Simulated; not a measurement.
## YMgNi4 (space group F-43m, No. 216): the states at the Fermi level

Input file:

```yaml
crystal:
  lattice:
    - [0.0, 3.4712389, 3.4712389]
    - [3.4712389, 0.0, 3.4712389]
    - [3.4712389, 3.4712389, 0.0]
  atoms:
    - { symbol: "Y", position: [0.0, 0.0, 0.0] }
    - { symbol: Mg, position: [0.75, 0.75, 0.75] }
    - { symbol: Ni, position: [0.37654957, 0.87035129, 0.37654957] }
    - { symbol: Ni, position: [0.37654957, 0.37654957, 0.37654957] }
    - { symbol: Ni, position: [0.37654957, 0.37654957, 0.87035129] }
    - { symbol: Ni, position: [0.87035129, 0.37654957, 0.37654957] }
basis:
  ecutwfc: 420
kpoints:
  mp_grid: { grid: [10, 10, 10] }
hamiltonian:
  xc: pbe
  pseudopotentials: { kind: paw }
scf:
  occupations: { method: gaussian, width: 0.05 }
output:
  forces: true
  eigenvalues: true
  eigenstates:
    nscf_kmesh: { grid: [28, 28, 28] }
    top_band: c6
    de_dk: true
    localisation: true
  stress: true
checkpoint:
  write: ck
  compress: false
  write_wavefunctions: false
  write_every: 100000
```

Launched as:

```sh
dft run input.yaml --threads 2 --pin off --max-ram 5120MiB --backend cpu --events-out ev --progress --plain --runs-dir out
```

Method: DFT PBE, scalar-relativistic, plane waves, PAW; levels and slopes on a dense k mesh at the converged density. No spin polarisation. k mesh for the levels: 28×28×28. Cell and positions as given, without relaxation (residual pressure 4 GPa). The cell comes from a database of computed structures, not from a measurement.

### 1. The sheets

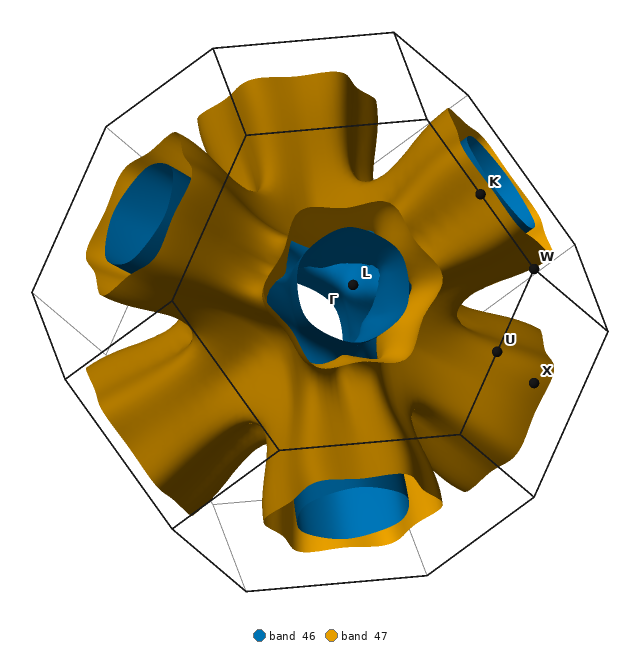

Fermi surface of this crystal. Each colour is one band. The brighter face of a sheet looks towards empty states.

**Describe the Fermi surface sheet by sheet.**

Two bands cross the Fermi level; this is a three-dimensional metal. Band 43, band 44 and band 45 end within 5 meV of the level without crossing it.

Band 46: an open hole network that joins neighbouring zones in all directions (18 % of the zone). Band 47: a sheet that is open in all directions, neither an electron nor a hole pocket (the band is filled at X and W and empty at Γ and L).

**How large are the density of states and the plasma frequency?**

The density of states at the Fermi level is 4.2 states/eV per primitive cell. The intraband plasma frequency is 3.5 eV in all directions.

### 2. Speeds

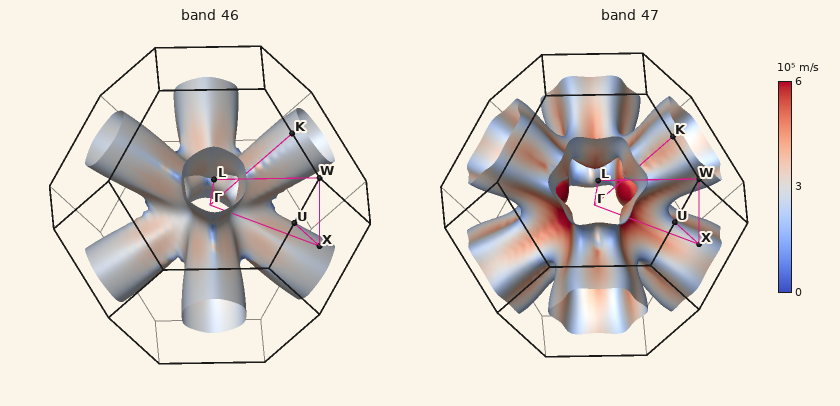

Fermi surface of this crystal, coloured by the Fermi speed.

**How fast are the electrons on each sheet?**

Band 46: 2.6 to 3.6 × 10⁵ m/s over most of the sheet, 3.0 × 10⁵ m/s on average over states. Band 47: 2.0 to 5.4 × 10⁵ m/s over most of the sheet, 3.0 × 10⁵ m/s on average over states.

### 3. Cuts and bands

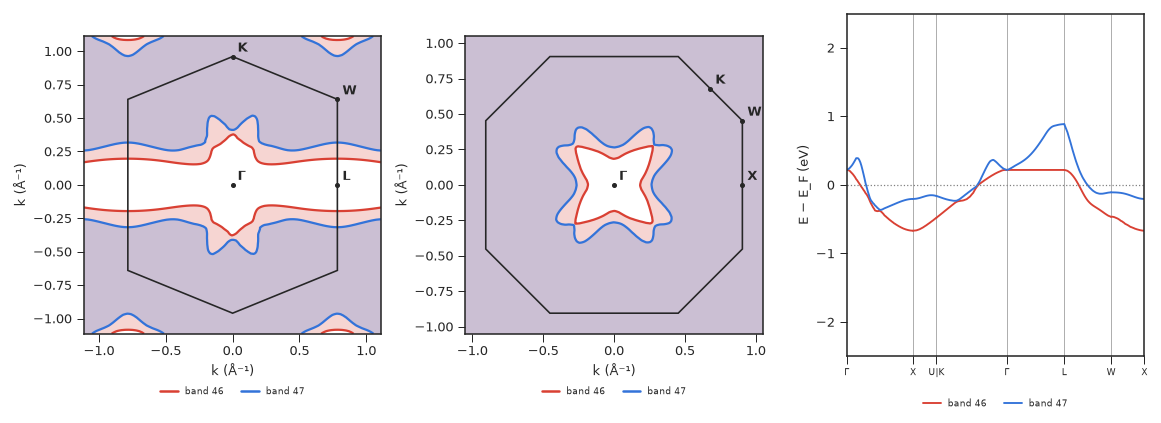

This crystal: cuts through the Fermi surface in the plane through Γ, L and W and the plane through Γ, X and W, filled states shaded, and the bands that cross the Fermi level.

**Give each band's level at the labelled points, in eV from the Fermi level.**

```tsv
band	Γ	X	L	W
band 46	+0.22	−0.67	+0.22	−0.47
band 47	+0.22	−0.20	+0.89	−0.11
```

Negative values are filled states.

Spin-orbit coupling is left out; with Y it can split, shift or remove sheets. A magnetic state wasn't tried and may lie lower. A band edge lies within 0.03 eV of the Fermi level, so pockets and density of states there aren't settled. Necks and pockets thinner than about two mesh steps aren't resolved, so separate pockets may in truth be joined.

Time for the whole run: 4.9 min on 2 threads of Arm Neoverse N1, with other jobs on the host, peak memory 1.3 GiB.
